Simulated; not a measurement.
# ZnInGaO₄: what the fields show

Input file:

```
crystal:
  lattice:
    - [1.6803268679, 0.9701371695, 8.713405462]
    - [-1.6803268679, 0.9701371695, 8.713405462]
    - [0.0, -1.940274339, 8.713405462]
  atoms:
    - { symbol: Zn, position: [0.218382, 0.218382, 0.218382] }
    - { symbol: In, position: [0.002768, 0.002768, 0.002768] }
    - { symbol: Ga, position: [0.787034, 0.787034, 0.787034] }
    - { symbol: O, position: [0.295143, 0.295143, 0.295143] }
    - { symbol: O, position: [0.711358, 0.711358, 0.711358] }
    - { symbol: O, position: [0.121717, 0.121717, 0.121717] }
    - { symbol: O, position: [0.863599, 0.863599, 0.863599] }
basis:
  ecutwfc: 420
kpoints:
  mp_grid: { grid: [12, 12, 12] }
hamiltonian:
  xc: pbesol
scf:
  occupations: { method: gaussian, width: 0.02 }
output:
  forces: true
  stress: true
  eigenvalues: true
  write_density: true
  write_potential: true
  elf: true
  volumetric_format: npy
relax:
  adjacent_minimum: "off"
  f_tol: 0.005
  max_steps: 80
  cell: { stress_tol: 0.05 }
```

Launched as:

```sh
dft run input.yaml --threads 2 --pin off --max-ram 5120MiB --backend cpu --events-out ev --progress --plain --runs-dir out
```

Below, planes, directions and counts refer to the conventional cell (a = 3.31 Å, b = 3.31 Å, c = 25.75 Å, α = 90.00°, β = 90.00°, γ = 120.00°).

The fields are those of the run's last geometry, not of the input's.

Space group R3m; a cell that goes back to a database of computed crystals (as listed there, or changed since), not necessarily the ambient phase.

Method: DFT PBEsol, scalar-relativistic, plane waves, PAW.

In a PAW calculation such maps are meaningful between the atoms, not at the nuclei.

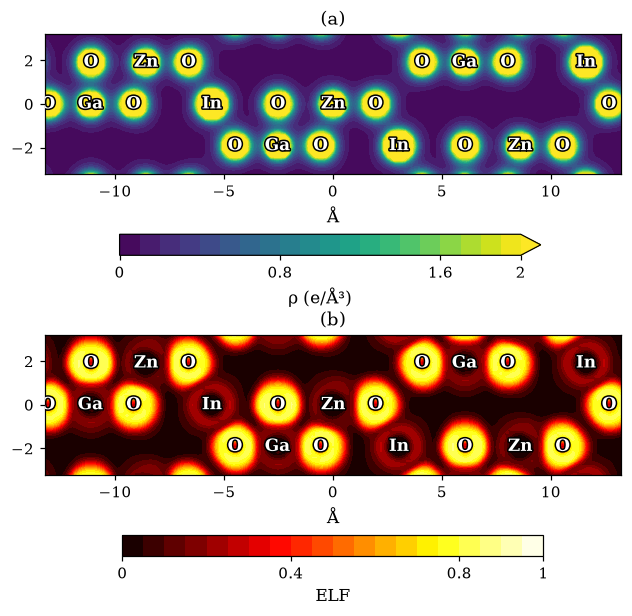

Figure 1. (a) valence electron density; (b) ELF on the (110) plane of the conventional cell.

Question: What do the fields say about this system?

Answer:
- The section cuts through Zn, In, Ga and O sites.
- Ga–O (1.91 Å): ρ at the midpoint is about 0.71 e/Å³; the ELF peaks at about 0.85 in the valence shell of O, 0.6 Å from its nucleus, and is about 0.35 at the midpoint.
- Zn–O (1.97 Å): ρ at the midpoint is about 0.62 e/Å³; the ELF peaks at about 0.85 in the valence shell of O, 0.6 Å from its nucleus, and is about 0.25 at the midpoint; no shared electron pair shows on this line.
- In–O (2.19 Å): ρ at the midpoint is about 0.5 e/Å³; the ELF peaks at about 0.85 in the valence shell of O, 0.6 Å from its nucleus, and is about 0.15 at the midpoint (no localised pair shows between them).
- Ga–O (1.95 Å): ρ at the midpoint is about 0.68 e/Å³; the ELF peaks at about 0.85 in the valence shell of O, 0.6 Å from its nucleus, and is about 0.35 at the midpoint.
- Between the atoms the lowest density in this plane is 0.02 e/Å³.
- The ELF also peaks beside O, away from the bonds: lone-pair regions.

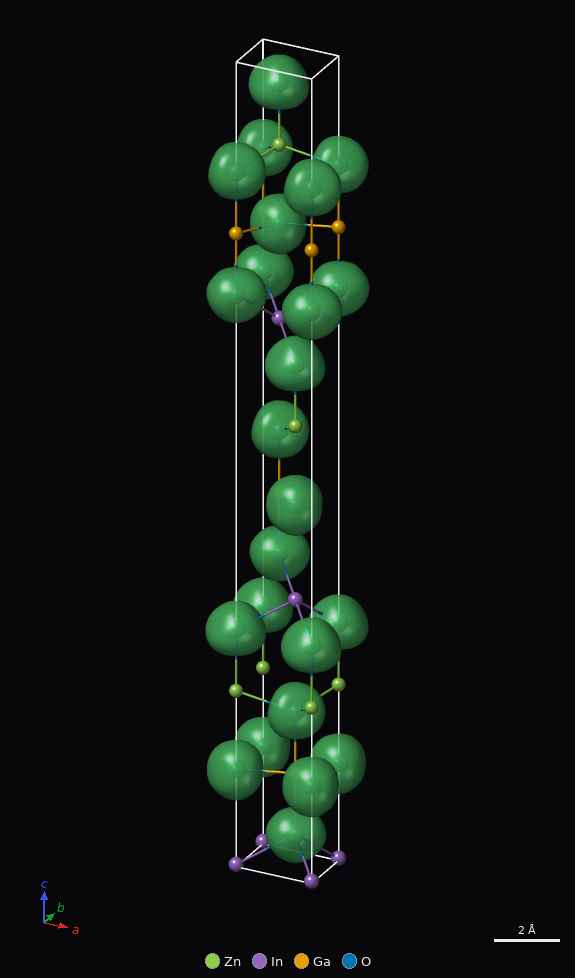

Figure 2. Isosurface of the ELF at 0.6 (green), seen slightly off an axis. Only the valence region is drawn (cores and ρ < 0.01 e/Å³ removed). Sticks mark near contacts.

Question: Describe the localisation domains.

Answer: At this value the surface marks out twelve regions wrapped around O (the valence shell of each), counted in one cell of 21 atoms. Regions shared between cells count once.

Question: Metal or insulator at this level of theory?

Answer: It is gapped, with a Kohn–Sham gap of 1.2 eV at the computed k-points, an upper bound to the gap of this method.

A run of the PBEsol cell relaxation behind this (7 atoms in its input) took 5 min on 2 threads of Arm Neoverse V2, with a peak memory of 0.77 GiB. The host was shared, so the time is rough. The program was a development build.
